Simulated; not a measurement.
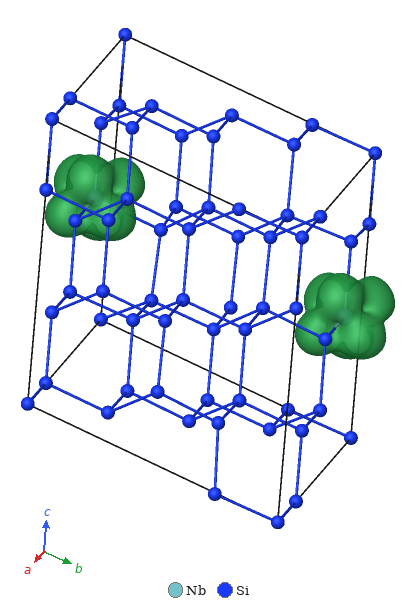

NbSi₃₁ (cell with a defect). Isosurface of the magnetisation density (up minus down) at +0.015 e/Å³ (green), seen slightly off an axis. Sticks mark near contacts.

Spin-polarised.

Computed with an electronic-structure code, DFT PBEsol, scalar-relativistic, plane waves, PAW.

In a PAW calculation such maps are meaningful between the atoms, not at the nuclei.

### Which atoms carry the moments, and with what signs?

The largest spin moments sit on Nb: +0.4 μB in one cell of 32 atoms: with much of the spin spread outside that site. The cell of the calculation (32 atoms) carries 1.0 μB of net spin moment.

The PBEsol relaxation behind this (32 atoms in its input) needed 43 s on 8 threads of Intel Xeon at 2.5 GHz (Skylake/Cascade Lake), with a peak memory of 1.6 GiB. The host was shared, so the time is rough. The program was a development build.
